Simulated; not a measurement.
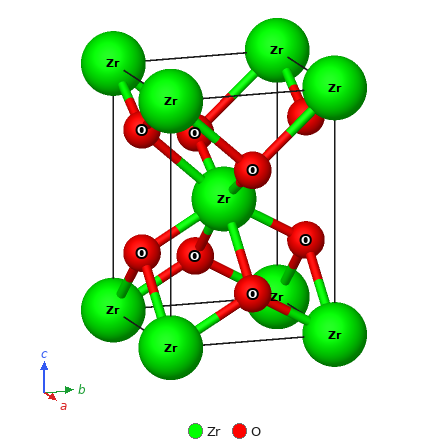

System: ZrO₂, space group P4_2/nmc (No. 137). The picture shows the cell.

Structure:
```xyz
6
Lattice="3.6211 0.0000 0.0000 0.0000 3.6211 0.0000 0.0000 0.0000 5.2825" Properties=species:S:1:pos:R:3 pbc="T T T"
Zr    0.0000    0.0000    0.0000
Zr    1.8105    1.8105    2.6412
O     0.0000    1.8105    1.0184
O     0.0000    1.8105    3.6596
O     1.8105    0.0000    1.6228
O     1.8105    0.0000    4.2641
```

Calculation: deformation of a crystal at fixed volume, lengths along the axis scaled against those across it, fractional coordinates fixed, by plane-wave density functional theory with PAW datasets, free energies less that of the undisturbed cell, pressure positive in compression; scalar-relativistic. Level: PBE, no spin polarisation.

wave cutoff 420 eV; k mesh 8×8×6; occupations Gaussian; smearing width 0.05 eV; k shift (0, 0, 0) (mesh steps); start relaxed; path tetragonal; axis direction (0, 0, 1) (Cartesian unit vector).

What does the calculation give for the energy change and pressure against relative axial ratio? The relative axial ratio takes the values 0.80, 0.85, 0.92, 0.96, 1.00, 1.05, 1.10, 1.20, 1.30.

The energy change is 400 meV/atom at relative axial ratio 0.80 and 444 meV/atom at 1.30; the lowest computed point is at relative axial ratio 1.00 (0 meV/atom), in a single well. The pressure goes from −2.190 GPa at relative axial ratio 0.80 to 6.416 GPa at 1.30, not monotonically, with a low of −2.426 GPa at 0.85, and changes sign near 1.00.

```csv
axial ratio relative to the start,energy change (meV/atom),pressure (GPa)
0.80,400,-2.190
0.85,207,-2.426
0.92,53,-1.662
0.96,12,-0.891
1.00,0,0.007
1.05,17,1.214
1.10,64,2.432
1.20,224,4.670
1.30,444,6.416
```

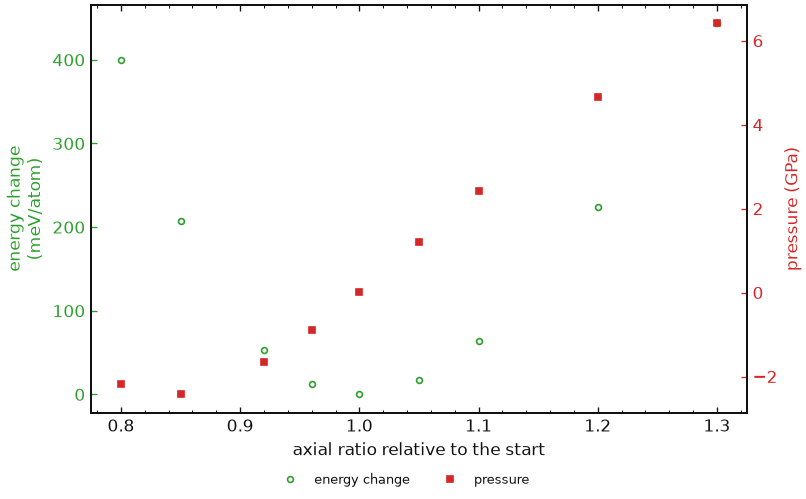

Caveats: the atomic fractions, and in a volume scan the shape, are frozen while scaling, which makes layered, chain and framework solids too stiff.

Cost: 9 of the runs behind this (PBE single point; inputs of 6 atoms) needed 5.4 to 8.9 s of wall time each (median 6.1 s), on one thread of Arm Neoverse V1. Launch command: `dft run input.yaml --threads 1 --pin off --max-ram 2560MiB --backend cpu --events-out ev --progress --plain --runs-dir out`. The hosts were shared with other jobs. The program was a development build.
